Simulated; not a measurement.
Take the following structure.

```
CELL_PARAMETERS angstrom
3.98109 0.00000 0.00000
0.00000 3.98109 0.00000
0.00000 0.00000 16.88165
ATOMIC_POSITIONS crystal
Ge 0.00000 0.00000 0.00000
Ge 0.00000 0.50000 0.91558
Ge 0.00000 0.00000 0.33081
Ge 0.50000 0.00000 0.08442
Si 0.00000 0.50000 0.25000
Ge 0.50000 0.50000 0.16919
Ge 0.50000 0.50000 0.50000
Ge 0.50000 0.00000 0.41558
Ge 0.50000 0.50000 0.83081
Ge 0.00000 0.50000 0.58442
Si 0.50000 0.00000 0.75000
Ge 0.00000 0.00000 0.66919
```

### Summarise the structure in words.

The stoichiometry is SiGe₅. The atoms follow space group I-4m2 (No. 119); the Bravais lattice is body-centred tetragonal. In the cell are 2 Si, 10 Ge, which makes 2 formula units. Each Si has four Ge in a tetrahedral arrangement at 2.41 Å. Ge takes three kinds of site: 2a with four Ge in a tetrahedral arrangement at 2.45 Å; 4f with four Ge in a tetrahedral arrangement at 2.45 Å; 4e with two Si and two Ge in a tetrahedral arrangement (2.41 Å to Si, 2.45 Å to Ge). The bonds build a three-dimensional framework.

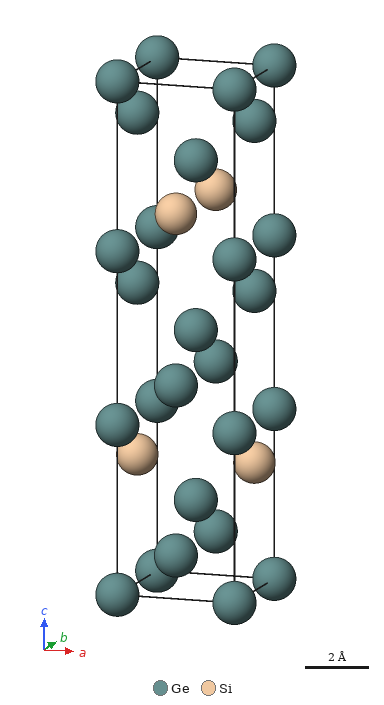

We look at a spheres-only model of the crystal slightly off an axis. The frame is the conventional unit cell; atoms at its boundary are shown with their periodic copies. Colours: silicon light orange, germanium teal.

The initial geometry was a structure based on an entry of the Crystallography Open Database. Cell shown after relaxation with DFT PBEsol, scalar-relativistic, plane waves, PAW.

Timing: the PBEsol cell relaxation behind this (6 atoms in its input) took 2.6 min (wall time) on 2 threads of Arm Neoverse V1, with a peak memory of 0.69 GiB. The command was `dft run input.yaml --threads 2 --pin off --max-ram 5120MiB --backend cpu --events-out ev --progress --plain --runs-dir out`. The host was shared with other jobs. The program was a development build.
